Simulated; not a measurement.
Ti₈HO₁₆ (cell with a defect)

The calculation's input:

```
crystal:
  lattice:
    - [4.6403500701, -4.6403500701, 0.0]
    - [4.6403500701, 4.6403500701, 0.0]
    - [-4.6403500701, 0.0, 6.01222529]
  atoms:
    - { symbol: Ti, position: [0.0, 0.5, 0.0] }
    - { symbol: Ti, position: [0.25, 0.75, 0.5] }
    - { symbol: Ti, position: [0.5, 0.0, 0.0] }
    - { symbol: Ti, position: [0.75, 0.25, 0.5] }
    - { symbol: Ti, position: [0.125, 0.125, 0.25] }
    - { symbol: Ti, position: [0.375, 0.375, 0.75] }
    - { symbol: Ti, position: [0.6403208239, 0.6298789715, 0.2537457835], spin: 0.167 }
    - { symbol: Ti, position: [0.875, 0.875, 0.75] }
    - { symbol: O, position: [0.125, 0.8193530348, 0.25] }
    - { symbol: O, position: [0.375, 0.0693530348, 0.75] }
    - { symbol: O, position: [0.6326257159, 0.3237638215, 0.2663947647], spin: 0.167 }
    - { symbol: O, position: [0.875, 0.5693530348, 0.75] }
    - { symbol: O, position: [0.3056469652, 0.5, 0.0] }
    - { symbol: O, position: [0.5556469652, 0.75, 0.5] }
    - { symbol: O, position: [0.8056469652, 1.0, 0.0] }
    - { symbol: O, position: [0.0556469652, 0.25, 0.5] }
    - { symbol: O, position: [0.6854946516, 0.4855243771, 0.0001701185], spin: 0.167 }
    - { symbol: O, position: [0.932613849, 0.7561610605, 0.50630175], spin: 0.167 }
    - { symbol: O, position: [0.1943530348, 1.0, 0.0] }
    - { symbol: O, position: [0.4443530348, 0.25, 0.5] }
    - { symbol: O, position: [0.1213957445, 0.437018916, 0.2396575487], spin: 0.167 }
    - { symbol: O, position: [0.375, 0.6806469652, 0.75] }
    - { symbol: O, position: [0.625, 0.9306469652, 0.25] }
    - { symbol: O, position: [0.875, 0.1806469652, 0.75] }
    - { symbol: H, position: [0.8339362573, 0.4324412506, 0.2199496623], spin: 0.167 }
  host:
    lattice:
      - [4.6403500701, 0.0, 0.0]
      - [0.0, 4.6403500701, 0.0]
      - [0.0, 0.0, 3.006112645]
    atoms:
      - { symbol: Ti, position: [0.5, 0.5, 0.0] }
      - { symbol: Ti, position: [0.0, 0.0, 0.5] }
      - { symbol: O, position: [0.6943530348, 0.6943530348, 0.5] }
      - { symbol: O, position: [0.8056469652, 0.1943530348, 0.0] }
      - { symbol: O, position: [0.1943530348, 0.8056469652, 0.0] }
      - { symbol: O, position: [0.3056469652, 0.3056469652, 0.5] }
basis:
  ecutwfc: 420
  xc_grid: 2
kpoints:
  mp_grid: { grid: [2, 2, 2], shift: [0.0, 0.0, 0.0] }
hamiltonian:
  xc: pbe
  hubbard: { sites: [{ species: Ti, l: d, u_eff: 4.0 }] }
scf:
  occupations: { method: gaussian, width: 0.01 }
output:
  forces: true
  stress: false
  eigenvalues: true
  populations: true
  charged_corrections: { defect_position: [0.834375, 0.434375, 0.21875] }
  write_density: true
  write_potential: true
  elf: true
  volumetric_format: npy
magnetization:
  spin_polarized: true
relax:
  adjacent_minimum: "off"
  f_tol: 0.025
  max_steps: 45
```

Launched as:

```sh
dft run input.yaml --threads 4 --pin off --max-ram 10240MiB --backend cpu --events-out ev --progress --plain --runs-dir out
```

The fields are those of the run's last geometry, not of the input's.

Hubbard U of 4 eV on Ti d only; spin-polarised.

These are results of DFT PBE+U, scalar-relativistic, plane waves, PAW, not measurements.

The density is the valence pseudo-density of a PAW calculation; it isn't the true density close to the nuclei.

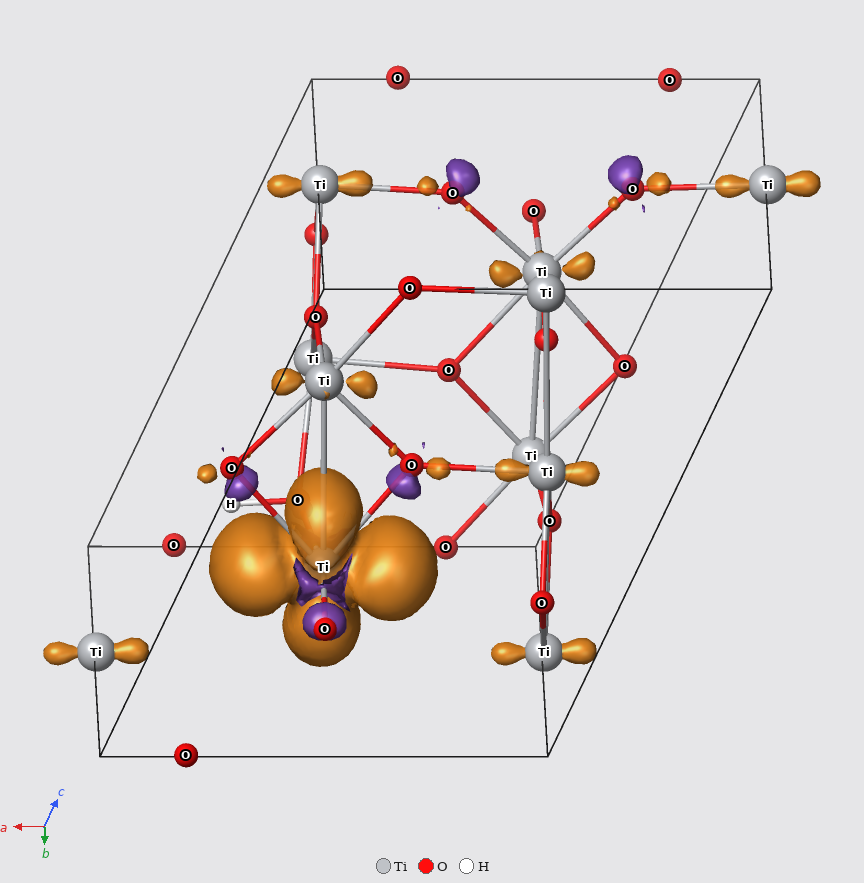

Figure 1. Isosurfaces of the magnetisation density (up minus down) at +0.015 (orange) and −0.015 e/Å³ (purple), seen at an oblique angle. Sticks mark near contacts.

### Which atoms carry the moments, and with what signs?

The largest spin moments sit on Ti: +0.7 μB in one cell of 25 atoms: a single local moment. The cell of the calculation (25 atoms) carries 1.0 μB of net spin moment.

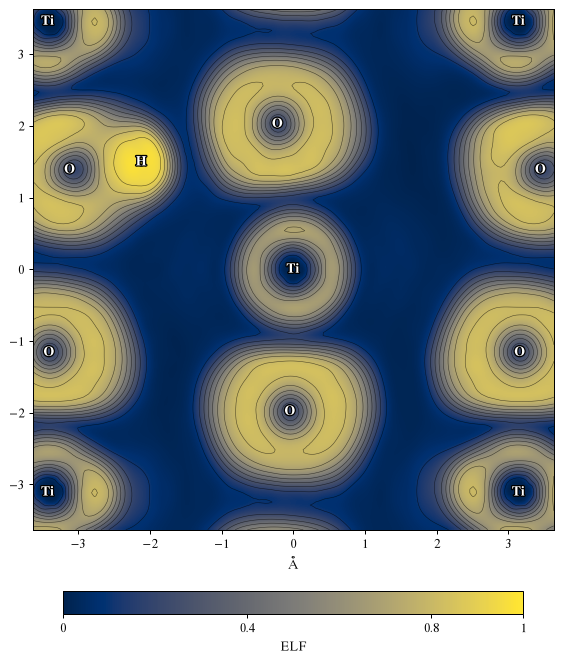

Figure 2. Electron localisation function on the (001) plane of the calculation cell.

### What does the map show?

Atoms in the plane: Ti, O and H.
O–H (0.99 Å): the ELF climbs to about 1 towards the hydrogen, as it does in any bond to H (an ordinary covalent bond to hydrogen).
Ti–O (1.95 Å): the ELF peaks at about 0.85 in the valence shell of O, 0.6 Å from its nucleus, and is about 0.20 at the midpoint; no localised pair shows between them.
Ti–O (1.98 Å): the ELF peaks at about 0.85 in the valence shell of O, 0.6 Å from its nucleus, and is about 0.20 at the midpoint; no localised pair shows between them.
Ti–O (2.04 Å): the ELF peaks at about 0.85 in the valence shell of O, 0.6 Å from its nucleus, and is about 0.20 at the midpoint; no localised pair shows between them.
The features right at Ti lie inside the PAW spheres, where the map follows smoothed inner orbitals and isn't to be read closely.

### Does the calculation make it a metal, or give it a gap?

It is gapped, with a Kohn–Sham gap of 1.3 eV on the k-point mesh, an upper bound to the gap of this method.

Timing: the PBE+U relaxation behind this (25 atoms in its input) took 4.6 min of wall time on 4 threads of Arm Neoverse V2, with a peak memory of 1.5 GiB. The machine was shared, and the program was a development build.
